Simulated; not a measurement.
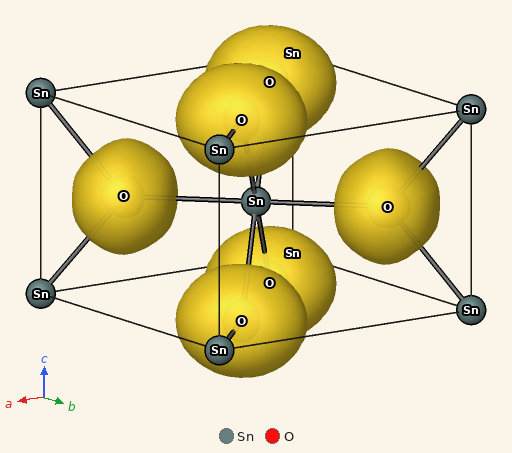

*SnO2. Isosurface of the ELF at 0.65 (yellow), seen at an oblique angle. Only the valence region is drawn (cores and ρ < 0.01 e/Å³ removed). Sticks mark near contacts.*

Space group P4₂/mnm; changed on purpose from its base cell (volume × 1.03, shape and atoms relaxed); computed pressure about −6 GPa in this cell.

Level of theory: DFT r2SCAN, scalar-relativistic, plane waves, PAW.

Core electrons are frozen (PAW), and the valence fields are smoothed inside the atomic spheres.

What do the ELF domains correspond to?

Answer. At this value the surface marks out four regions wrapped around O (the valence shell of each), counted in one cell of 6 atoms. Regions shared between cells count once.

Values along some short contacts:
Sn–O (2.08 Å): the ELF peaks at about 0.80 in the valence shell of O, 0.6 Å from its nucleus, and is about 0.25 at the midpoint: no localised pair shows between them.

Does the calculation make it a metal, or give it a gap?

Answer. It is gapped, with a Kohn–Sham gap of 1.5 eV on the k-point mesh, an upper bound to the gap of this method.

Run time: a run of the r2SCAN fixed-volume relaxation behind this (6 atoms in its input) took 43 s of wall time on 2 threads of Arm Neoverse V1, with a peak memory of 0.56 GiB. Command: `dft run input.yaml --threads 2 --pin off --max-ram 5120MiB --backend cpu --events-out ev --progress --plain --runs-dir out`. The host was shared, and the program was a development build.
